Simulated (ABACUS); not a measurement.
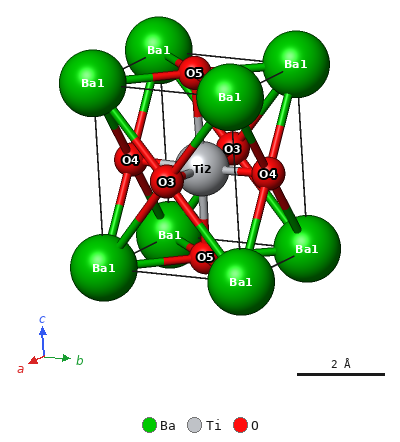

*The structure (ball-and-stick view of the cell of the calculation, set on other vectors, seen slightly off an axis; atoms are numbered from 1 in the order of the input).*

**Single-point calculation, with input and output: BaTiO3 (part 1 of 2)**

The run: single-point calculation of BaTiO3 (P1, 5 atoms in the cell). Method and program: Kohn-Sham DFT of a periodic cell, PBE, unnamed-code NC PBE, no spin polarisation (ABACUS 3.10.1).

The structure derives from an entry of the Crystallography Open Database. It belongs to a series of runs on one base structure; here: pseudo_set = unnamed-code NC PBE.

## What the program printed
```
ABACUS v3.10.1

               Atomic-orbital Based Ab-initio Computation at UStc

 ------------------------------------------------------------------------------------

 READING GENERAL INFORMATION
                           global_out_dir = OUT.BaTiO3/
                           global_in_card = INPUT
                               pseudo_dir = ./
                              orbital_dir =
                                    DSIZE = 4
                                    GSIZE = 1

 READING UNITCELL INFORMATION
                                    ntype = 3
                  lattice constant (Bohr) = 1.88973
              lattice constant (Angstrom) = 1

 READING ATOM TYPE 1
                               atom label = Ba
                      L=0, number of zeta = 1
                      L=1, number of zeta = 1
                      L=2, number of zeta = 1
             number of atom for this type = 1

 READING ATOM TYPE 2
                               atom label = Ti
                      L=0, number of zeta = 1
                      L=1, number of zeta = 1
                      L=2, number of zeta = 1
             number of atom for this type = 1

 READING ATOM TYPE 3
                               atom label = O
                      L=0, number of zeta = 1
                      L=1, number of zeta = 1
                      L=2, number of zeta = 1
             number of atom for this type = 3

                        TOTAL ATOM NUMBER = 5
DIRECT COORDINATES
    atom                   x                   y                   z     mag                  vx                  vy                  vz
taud_Ba1            0.0036372600        0.9972694200        0.9985015400  0.0000        0.0000000000        0.0000000000        0.0000000000
taud_Ti1            0.5002452300        0.5116078500        0.5101821300  0.0000        0.0000000000        0.0000000000        0.0000000000
taud_O1            0.9983542100        0.4928168200        0.4950359800  0.0000        0.0000000000        0.0000000000        0.0000000000
taud_O2            0.4999067000        0.5015397800        0.9945381500  0.0000        0.0000000000        0.0000000000        0.0000000000
taud_O3            0.4978566000        0.9929861300        0.4979621900  0.0000        0.0000000000        0.0000000000        0.0000000000

                          Volume (Bohr^3) = 424.042
                             Volume (A^3) = 62.8364

 Lattice vectors: (Cartesian coordinate: in unit of a_0)
             +3.75276                  +0                  +0
            -0.632392            +4.48133                  +0
            +0.639453           -0.145151            +3.73641
 Reciprocal vectors: (Cartesian coordinate: in unit of 2 pi/a_0)
            +0.266471          +0.0376035          -0.0441433
                   -0           +0.223148         +0.00866881
                   +0                  -0           +0.267637
 The esolver type has been set to : ksdft_pw

                PAO radial cut off (Bohr) = 7

 Read in pseudopotential file is Ba.upf
                     pseudopotential type = NC
          exchange-correlation functional = PBE
                 nonlocal core correction = 1
                        valence electrons = 10
                                     lmax = 3
                           number of zeta = 3
                     number of projectors = 8
                           L of projector = 0
                           L of projector = 0
                           L of projector = 1
                           L of projector = 1
                           L of projector = 2
                           L of projector = 2
                           L of projector = 3
                           L of projector = 3
                PAO radial cut off (Bohr) = 7

 Read in pseudopotential file is Ti.upf
                     pseudopotential type = NC
          exchange-correlation functional = PBE
                 nonlocal core correction = 1
                        valence electrons = 12
                                     lmax = 2
                           number of zeta = 4
                     number of projectors = 6
                           L of projector = 0
                           L of projector = 0
                           L of projector = 1
                           L of projector = 1
                           L of projector = 2
                           L of projector = 2
                PAO radial cut off (Bohr) = 7

 Read in pseudopotential file is O.upf
                     pseudopotential type = NC
          exchange-correlation functional = PBE
                 nonlocal core correction = 1
                        valence electrons = 6
                                     lmax = 2
                           number of zeta = 2
                     number of projectors = 5
                           L of projector = 0
                           L of projector = 0
                           L of projector = 1
                           L of projector = 1
                           L of projector = 2
     initial pseudo atomic orbital number = 27

 SETUP THE ELECTRONS NUMBER
            electron number of element Ba = 10
      total electron number of element Ba = 10
            electron number of element Ti = 12
      total electron number of element Ti = 12
             electron number of element O = 6
       total electron number of element O = 18
            AUTOSET number of electrons:  = 40
                           occupied bands = 20
                                   NBANDS = 24
                                   NLOCAL = 45

%%%%%%%%%%%%%%%%%%%%%%%%%%%%%%%%%%%%%%%%%%%%%%%%%%%%%%%%%%%%%%%%%%%%%%%%%%%%%%%%%%%%%%%%%%%%%%%%%%%%%%%%%%
 Warning: the number of valence electrons in pseudopotential > 2 for Ba: [Xe] 6s2
 Warning: the number of valence electrons in pseudopotential > 4 for Ti: [Ar] 3d2 4s2
 Pseudopotentials with additional electrons can yield (more) accurate outcomes, but may be less efficient.
 If you're confident that your chosen pseudopotential is appropriate, you can safely ignore this warning.
%%%%%%%%%%%%%%%%%%%%%%%%%%%%%%%%%%%%%%%%%%%%%%%%%%%%%%%%%%%%%%%%%%%%%%%%%%%%%%%%%%%%%%%%%%%%%%%%%%%%%%%%%%

 SETUP THE PLANE WAVE BASIS
 energy cutoff for charge/potential (unit:Ry) = 368
            fft grid for charge/potential = [ 45, 54, 45 ]
                        fft grid division = [ 1, 1, 1 ]
        big fft grid for charge/potential = [ 45, 54, 45 ]
                                     nbxx = 29160
                                     nrxx = 29160

 SETUP PLANE WAVES FOR CHARGE/POTENTIAL
                    number of plane waves = 50545
                         number of sticks = 1761

 PARALLEL PW FOR CHARGE/POTENTIAL
     PROC   COLUMNS(POT)             PW
        1            440          12636
        2            440          12636
        3            440          12636
        4            441          12637
 --------------- sum -------------------
        4           1761          50545
                            number of |g| = 11223
                                  max |g| = 33.2874
                                  min |g| = 0.0498701

----------- Double Check Mixing Parameters Begin ------------
mixing_type: broyden
mixing_beta: 0.7
mixing_gg0: 1
mixing_gg0_min: 0.1
mixing_ndim: 8
----------- Double Check Mixing Parameters End ------------

 LATTICE VECTORS: (CARTESIAN COORDINATE: IN UNIT OF A0)
             +3.75276                  +0                  +0
            -0.632392            +4.48133                  +0
            +0.639453           -0.145151            +3.73641
                       right hand lattice = 1
                                   NORM_A = 3.75276
                                   NORM_B = 4.52573
                                   NORM_C = 3.79351
                           ALPHA (DEGREE) = 93.5226
                           BETA  (DEGREE) = 80.2956
                           GAMMA (DEGREE) = 98.0324

 The lattice vectors have been changed (STRU_SIMPLE.cif)

(for optimal symmetric configuration:)
                             BRAVAIS TYPE = 14
                     BRAVAIS LATTICE NAME = 14. Triclinic cell
                                    ibrav = 14
                                    IBRAV = 14
                                  BRAVAIS = TRICLINIC CELL
                       LATTICE CONSTANT A = 8.20501
                                B/A RATIO = 0.457374
                                C/A RATIO = 0.697613
                               COS(ALPHA) = 0.00123367
                                COS(BETA) = 0.414787
                               COS(GAMMA) = 0.837674
Original cell was already a primitive cell.
                        ROTATION MATRICES = 2
              PURE POINT GROUP OPERATIONS = 1
                   SPACE GROUP OPERATIONS = 1
                              POINT GROUP = C_1
               POINT GROUP IN SPACE GROUP = C_1

 SETUP K-POINTS
                                    nspin = 1
                   Input type of k points = Monkhorst-Pack(Gamma)
                                   nkstot = 100
                       right hand lattice = 1
(for reciprocal lattice: )
                             BRAVAIS TYPE = 14
                     BRAVAIS LATTICE NAME = 14. Triclinic cell
                                    ibrav = 14
                       right hand lattice = 1
(for k-lattice: )
                             BRAVAIS TYPE = 14
                     BRAVAIS LATTICE NAME = 14. Triclinic cell
                                    ibrav = 14
                       right hand lattice = 1
                        ROTATION MATRICES = 2
                               nkstot_ibz = 51
K-POINTS REDUCTION ACCORDING TO SYMMETRY
     IBZ    DIRECT_X    DIRECT_Y    DIRECT_Z  WEIGHT  ibz2bz
       1  0.00000000  0.00000000  0.00000000  0.0100       0
       2  0.20000000  0.00000000  0.00000000  0.0200       1
       3  0.40000000  0.00000000  0.00000000  0.0200       2
       4  0.00000000  0.25000000  0.00000000  0.0200       5
       5  0.20000000  0.25000000  0.00000000  0.0200       6
       6  0.40000000  0.25000000  0.00000000  0.0200       7
       7  0.40000000 -0.25000000  0.00000000  0.0200       8
       8 -0.20000000  0.25000000  0.00000000  0.0200       9
       9  0.00000000  0.50000000  0.00000000  0.0100      10
      10  0.20000000  0.50000000  0.00000000  0.0200      11
      11  0.40000000  0.50000000  0.00000000  0.0200      12
      12  0.00000000  0.00000000  0.20000000  0.0200      20
      13  0.20000000  0.00000000  0.20000000  0.0200      21
      14  0.40000000  0.00000000  0.20000000  0.0200      22
      15  0.40000000  0.00000000 -0.20000000  0.0200      23
      16 -0.20000000  0.00000000  0.20000000  0.0200      24
      17  0.00000000  0.25000000  0.20000000  0.0200      25
      18  0.20000000  0.25000000  0.20000000  0.0200      26
      19  0.40000000  0.25000000  0.20000000  0.0200      27
      20 -0.40000000  0.25000000  0.20000000  0.0200      28
      21 -0.20000000  0.25000000  0.20000000  0.0200      29
      22  0.00000000  0.50000000  0.20000000  0.0200      30
      23  0.20000000  0.50000000  0.20000000  0.0200      31
      24  0.40000000  0.50000000  0.20000000  0.0200      32
      25  0.40000000  0.50000000 -0.20000000  0.0200      33
      26 -0.20000000  0.50000000  0.20000000  0.0200      34
      27  0.00000000  0.25000000 -0.20000000  0.0200      35
      28  0.20000000 -0.25000000  0.20000000  0.0200      36
      29  0.40000000 -0.25000000  0.20000000  0.0200      37
      30  0.40000000  0.25000000 -0.20000000  0.0200      38
[... 21 further k points ...]

                               nkstot now = 51
[... K-POINTS DIRECT COORDINATES: 51 rows ...]

           k-point number in this process = 51
       minimum distributed K point number = 51
[... stars of the k points ...]

[... K-POINTS CARTESIAN COORDINATES: 51 rows ...]

[... K-POINTS DIRECT COORDINATES: 51 rows ...]

 SETUP PLANE WAVES FOR WAVE FUNCTIONS
     energy cutoff for wavefunc (unit:Ry) = 92
              fft grid for wave functions = [ 45, 54, 45 ]
                    number of plane waves = 7659
                         number of sticks = 501

 PARALLEL PW FOR WAVE FUNCTIONS
     PROC   COLUMNS(POT)             PW
        1            125           1915
        2            125           1915
        3            125           1914
        4            126           1915
 --------------- sum -------------------
        4            501           7659

 SETUP NONLOCAL PSEUDOPOTENTIALS IN PLANE WAVE BASIS
 Ba non-local projectors:
 projector 1 L=0
 projector 2 L=0
 projector 3 L=1
 projector 4 L=1
 projector 5 L=2
 projector 6 L=2
 projector 7 L=3
 projector 8 L=3
 Ti non-local projectors:
 projector 1 L=0
 projector 2 L=0
 projector 3 L=1
 projector 4 L=1
 projector 5 L=2
 projector 6 L=2
 O non-local projectors:
 projector 1 L=0
 projector 2 L=0
 projector 3 L=1
 projector 4 L=1
 projector 5 L=2
      TOTAL NUMBER OF NONLOCAL PROJECTORS = 89

 Init Non-Local PseudoPotential table :
 Init Non-Local-Pseudopotential done.

                                     npwx = 1597

 Make real space PAO into reciprocal space.
       max mesh points in Pseudopotential = 701
     dq(describe PAO in reciprocal space) = 0.01
                                    max q = 1155

 number of pseudo atomic orbitals for Ba is 3
WARNING: norm of atomic wavefunction # 2 of atomic type Ba is 0.999994, renormalized
WARNING: norm of atomic wavefunction # 3 of atomic type Ba is 0.948017, renormalized

 number of pseudo atomic orbitals for Ti is 4
WARNING: norm of atomic wavefunction # 3 of atomic type Ti is 0.999499, renormalized
WARNING: norm of atomic wavefunction # 4 of atomic type Ti is 0.990412, renormalized

 number of pseudo atomic orbitals for O is 2
WARNING: norm of atomic wavefunction # 2 of atomic type O is 0.999977, renormalized

 -------------------------------------------
 SELF-CONSISTENT
 -------------------------------------------
                                 init_chg = atomic

 PW ALGORITHM --------------- ION=   1  ELEC=   1--------------------------------

 Density error is 2.16129019749
                          Error Threshold = 0.01
----------------------------------------------------------
     Energy           Rydberg                 eV
----------------------------------------------------------
 E_KohnSham     -276.6543652298      -3764.0757436989
 E_Harris       -275.1275766528      -3743.3027194096
 E_Fermi        0.8781725149         11.9481500294
----------------------------------------------------------

 PW ALGORITHM --------------- ION=   1  ELEC=   2--------------------------------

 Density error is 23.5208205824
                          Error Threshold = 0.00540322549374
----------------------------------------------------------
     Energy           Rydberg                 eV
----------------------------------------------------------
 E_KohnSham     -274.2297629680      -3731.0873375545
 E_Harris       -258.9574726098      -3523.2971671725
 E_Fermi        0.9180880054         12.4912281384
----------------------------------------------------------

 PW ALGORITHM --------------- ION=   1  ELEC=   3--------------------------------

 Density error is 0.612893509759
                          Error Threshold = 0.00540322549374
----------------------------------------------------------
     Energy           Rydberg                 eV
----------------------------------------------------------
 E_KohnSham     -277.7866301647      -3779.4809984587
 E_Harris       -284.3991784796      -3869.4493338413
 E_Fermi        0.9509021777         12.9376878573
----------------------------------------------------------

 PW ALGORITHM --------------- ION=   1  ELEC=   4--------------------------------

 Density error is 0.353883226547
                          Error Threshold = 0.0015322337744
----------------------------------------------------------
     Energy           Rydberg                 eV
----------------------------------------------------------
 E_KohnSham     -277.6875660721      -3778.1331623314
 E_Harris       -281.3043289259      -3827.3417454581
 E_Fermi        0.9140904278         12.4368383047
----------------------------------------------------------
```

Run time: the PBE single point behind this (5 atoms in its input) took 1.7 min of wall time on 4 MPI ranks of Intel Xeon Platinum 8259CL (Skylake/Cascade Lake). The host was shared, so the time is rough.
